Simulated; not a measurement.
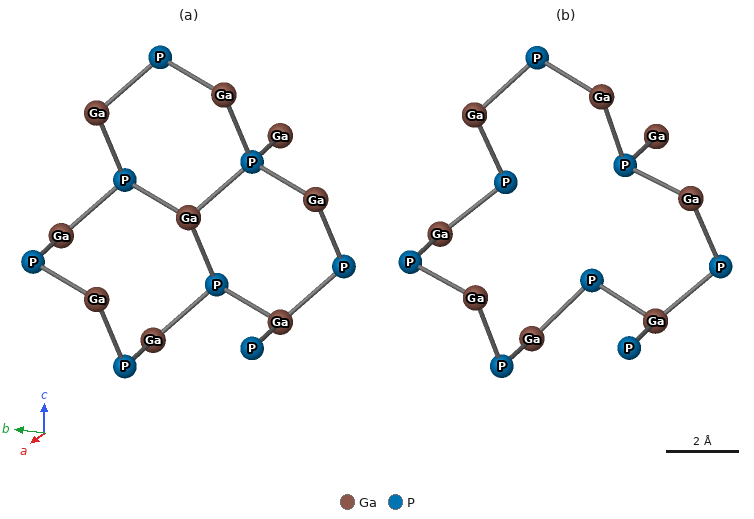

Left: perfect GaP. Right: the same region with one point defect, after relaxing the atoms in a supercell of 32 sites. The picture is a ball-and-stick view of the atoms within 4.6 Å of one point, in a slice 4.2 Å thick across the line of sight, seen from a free direction.

Theory: DFT PBE, scalar-relativistic, plane waves, PAW. Settings: plane-wave cutoff 420 eV; k-point mesh 3 × 3 × 3; occupations gaussian; smearing width 0.01 eV; collinear spin. The cell is small and the k-mesh coarse, so the numbers are rough. A uniform background neutralises the charged cell. The axes drawn are those of the host's conventional cell.

Which defect is it?

Answer. A gallium atom is taken out (a vacancy).

The charge state of the cell is −1.

What does the relaxation do around it?

Answer. Around the empty Ga site the host had 4 P at 2.38 Å; after relaxation the nearest atoms are 4 P at 2.24 Å. Of the host's atoms, a phosphorus atom moves furthest from its site, by 0.15 Å.

Wall time of the runs, where recorded: PBE single point (32 atoms), 24 s; PBE relaxation (31 atoms), 3.1 min. They ran on 4 threads of Arm Neoverse V1. The times give a sense of scale, and aren't a controlled comparison. The machines were shared with other jobs. The program was a development build.
